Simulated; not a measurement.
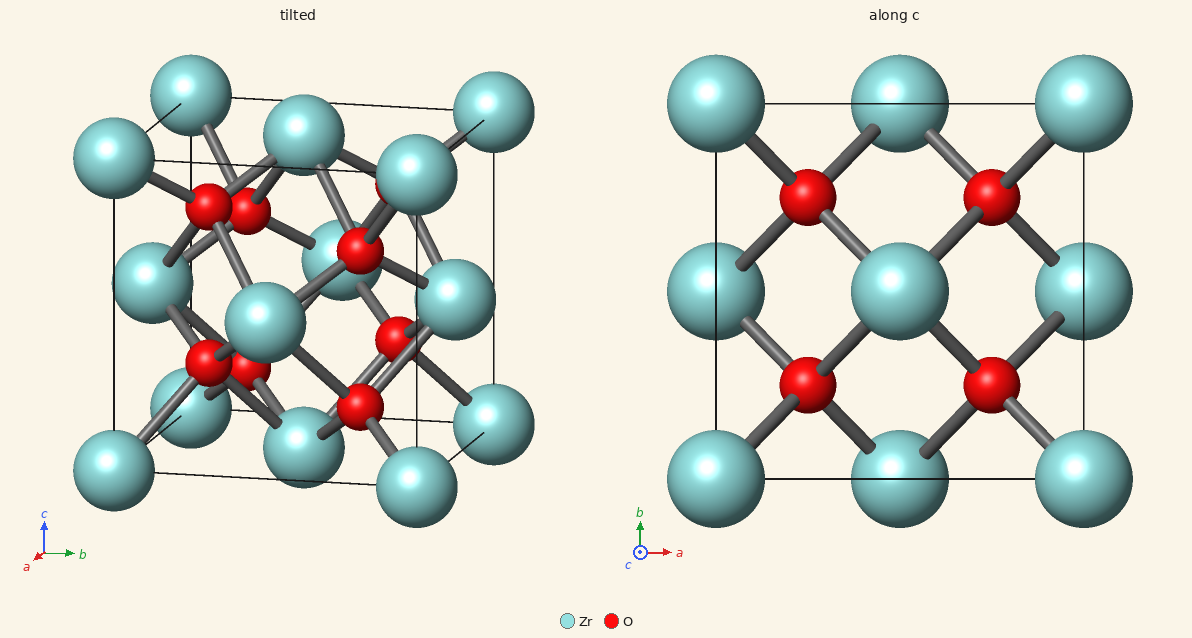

The image is a ball-and-stick drawing of a crystal, viewed slightly off an axis and along the c axis. The parallelepiped is the conventional unit cell.

ZrO2, space group Ccce (No. 68), a = 5.07 Å, b = 5.17 Å, c = 5.28 Å, α = 90.00°, β = 90.00°, γ = 90.00°.

The calculation used DFT PBE, scalar-relativistic, plane waves, PAW, with an energy cutoff of 420 eV, k-points about 0.30 Å⁻¹ apart, Gaussian smearing of 0.05 eV, no spin polarisation.

**Metal or not?**

An insulator at this level, with a gap of 4.03 eV on the k-mesh (the true edges may lie between mesh points, so the gap can be somewhat smaller).

**Which way would the volume go on relaxing?**

The computed pressure is 0.0 GPa, close to zero. The stress isn't hydrostatic: its largest component is 3.0 GPa in size.

It goes back to a structure as deposited in the Crystallography Open Database. The cell was then strained or its atoms displaced on purpose. The program was used for an electronic-structure calculation on it.

Run time: the PBE single point behind this (6 atoms in its input) took 4.1 s of wall time on one thread of Arm Neoverse V1, with a peak memory of 0.35 GiB. The host was shared, so the time is rough. The program was a development build.
